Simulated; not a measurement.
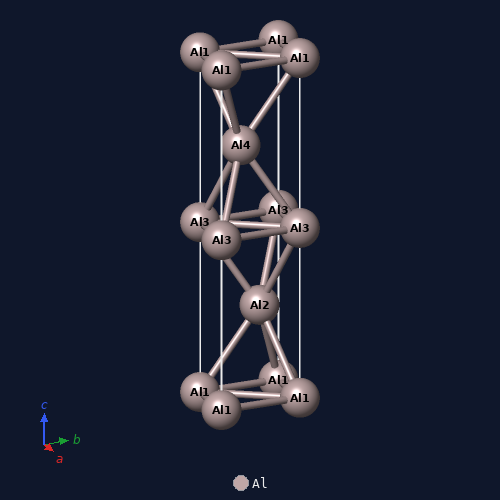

The system is Al (P6_3/mmc, No. 194; 4 atoms in the cell); the picture shows the reference structure. 
- The energy is mapped over the lattice constants a and c of the conventional cell.
- First axis: lattice constant a (and b). Second axis: lattice constant c.
- Nothing is relaxed (symmetry fixes all fractional coordinates).
- Grid: 11 × 11 points.
- Energies are in meV/atom, from the lowest grid point.
- The calculation used an electronic-structure code, DFT PBE+D3(BJ), scalar-relativistic, plane waves, PAW. Settings: cutoff 420 eV, k-mesh 18×18×4 in the order of the run's cell vectors, gaussian smearing 0.15 eV, no spin polarisation.

Its coordinates:

```
CELL_PARAMETERS angstrom
2.81442 0.00000 0.00000
-1.40721 2.43736 0.00000
0.00000 0.00000 9.24105
ATOMIC_POSITIONS crystal
Al 0.00000 0.00000 0.00000
Al 0.33333 0.66667 0.25000
Al 0.00000 0.00000 0.50000
Al 0.66667 0.33333 0.75000
```

Range: lattice constant a (and b) from 2.617 to 3.011 Å; lattice constant c from 7.245 to 11.237 Å.

What will the energy surface look like?

The lowest grid point is at lattice constant a (and b) = 2.814 Å, lattice constant c = 9.241 Å. No other kind of well shows on this grid. The highest grid point, lattice constant a (and b) = 2.617 Å, lattice constant c = 7.245 Å, lies 1098 meV/atom above the lowest. Round the minimum the valley is somewhat tilted: raising lattice constant a (and b) shifts the best value of lattice constant c downwards (coupling k₁₂/√(k₁₁k₂₂) about 0.5).

```csv
"lattice constant c ↓, lattice constant a (and b) →",2.617,2.657,2.696,2.736,2.775,2.814,2.854,2.893,2.933,2.972,3.011
11.237,202,173,159,157,164,180,203,232,267,306,348
10.838,164,133,115,110,114,128,149,176,209,246,286
10.439,133,98,77,68,70,81,100,124,153,186,223
10.040,113,74,49,37,35,41,54,75,101,132,166
9.640,110,66,35,17,9,11,21,37,59,86,116
9.241,129,78,41,17,4,0,4,15,31,52,76
8.842,182,124,80,48,27,15,11,13,22,36,55
8.443,285,216,161,119,87,65,53,48,50,57,68
8.043,453,370,303,250,208,176,153,136,125,119,117
7.644,714,617,536,466,408,358,316,281,252,231,216
7.245,1098,978,872,777,694,622,560,508,464,427,397
```

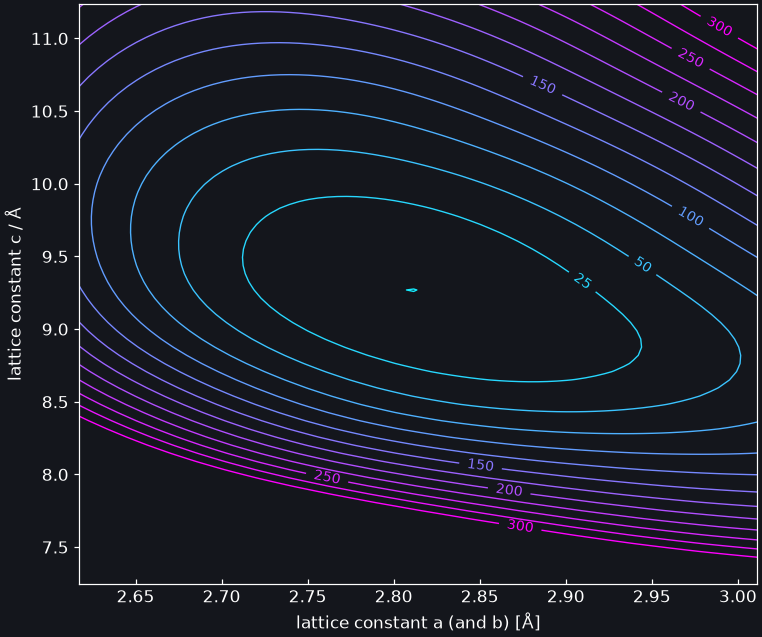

Drawn: contour lines labelled in meV/atom (none above 300). Between grid points the surface is interpolated.

Time for the 121 points that were run: 5.9 min on 2 threads of Arm Neoverse V1, with other jobs on the host.

PAW datasets: the set soft_1.
